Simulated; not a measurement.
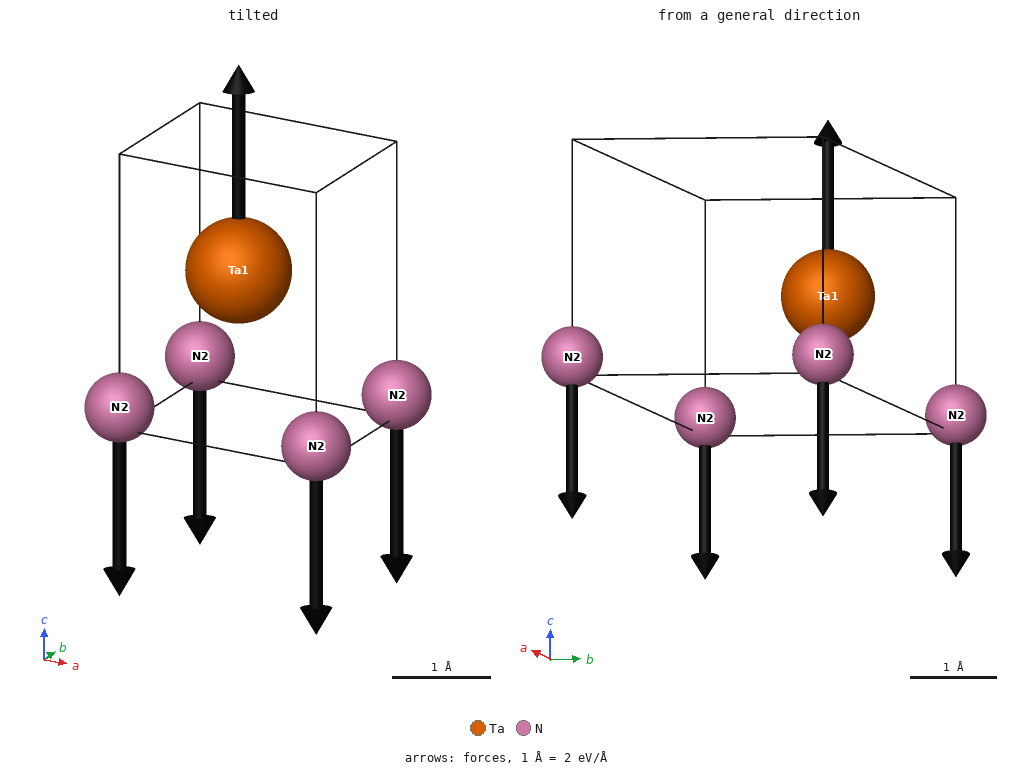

Spheres-only representation of a periodic structure, projected slightly off an axis and from a general direction. The edges of the simulation cell are marked. The arrows are the computed forces on the atoms.

System: TaN. The numbers come from an electronic-structure code, DFT LDA, scalar-relativistic, plane waves, PAW, using a cutoff energy of 420 eV, an 18×18×16 mesh of k-points, Gaussian smearing of 0.15 eV, no spin polarisation.

### Would an optimiser stop at this geometry?

No. The atoms still feel forces of up to about 3.3 eV/Å, far above a usual threshold of 0.01 to 0.03 eV/Å.

### Where is the maximum force, and how large is it?

Ta1 and N2, about 3.3 eV/Å.

It derives from a structure as deposited in the Crystallography Open Database. The cell was then strained or its atoms displaced on purpose. It was the input of a calculation with the program.

Timing: the LDA single point behind this (2 atoms in its input) took 22 s on one thread (processor not recorded). The program was a development build.
